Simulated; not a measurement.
The coordinates of a crystal:

```xyz
12
Lattice="6.1682 0.0000 0.0000 0.0000 6.1682 0.0000 0.0000 0.0000 5.0494" Properties=species:S:1:pos:R:3 pbc="T T T"
Ta    2.0751    4.0931    3.9746
Ta    5.1592    5.1592    3.5996
Ta    1.0090    5.1592    1.4499
Ta    4.0931    4.0931    1.0749
Si    0.0000    3.0841    2.5247
Si    0.0000    3.0841    0.0000
Ta    5.1592    1.0090    1.4499
Ta    2.0751    2.0751    1.0749
Ta    4.0931    2.0751    3.9746
Ta    1.0090    1.0090    3.5996
Si    3.0841    0.0000    0.0000
Si    3.0841    0.0000    2.5247
```

**Interpret the file: composition, symmetry and coordination.**

Formula: Ta2Si. It belongs to space group I-42m (No. 121) and has a body-centred tetragonal lattice. The cell comprises 4 formula units: 8 Ta, 4 Si. Coordination numbers (contacts within bonding distance): Ta 9 and Si 10. Some metal-metal contacts may not be counted.

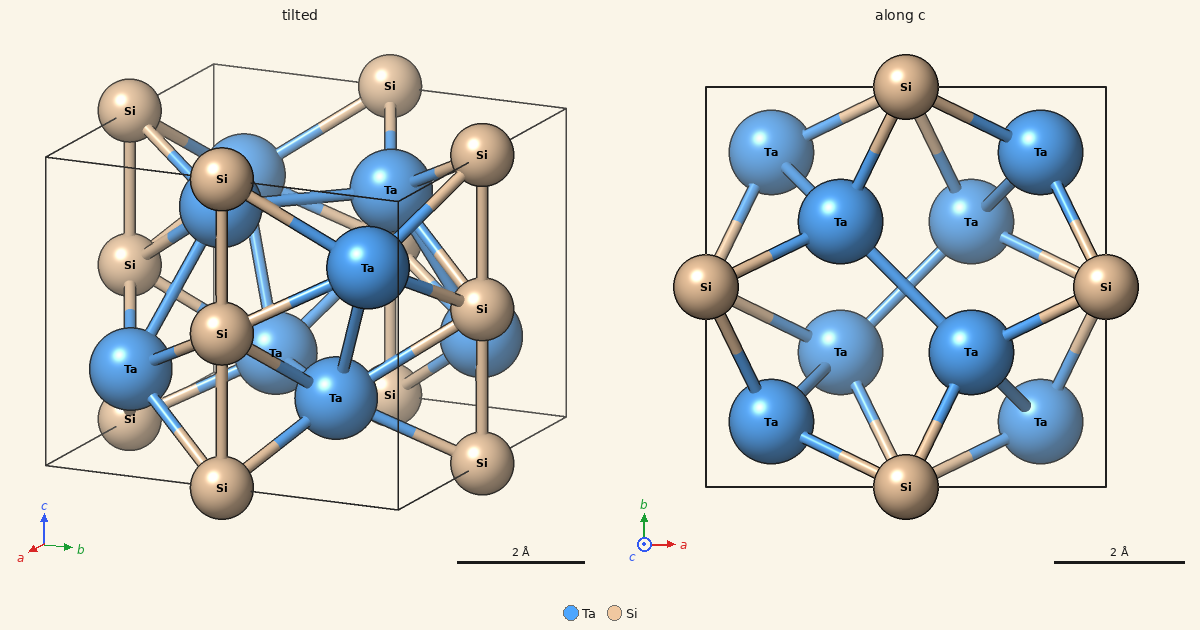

Structure drawing (ball-and-stick), viewed slightly off an axis and along the c axis. One conventional unit cell is outlined, and atoms on its boundary appear in each equivalent place. Colours: tantalum blue, silicon light orange.

Provenance: a structure listed in the Materials Project. The cell was then strained or its atoms displaced on purpose. It was the input of a calculation with the program.

At this level of theory the run's own cell isn't at rest (compressed, at 5 GPa and forces up to 3.1 eV/Å), so its distances can differ from those at equilibrium, the more so the softer the solid.

The r2SCAN single point behind this (6 atoms in its input) needed 23 s (wall time) on 2 threads of virtual AMD Turin (Zen 5), with a peak memory of 0.96 GiB. The command was `dft run input.yaml --threads 2 --pin off --max-ram 5120MiB --backend cpu --events-out ev --progress --plain --runs-dir out`. The host was shared, so the time is rough. The program was a development build.
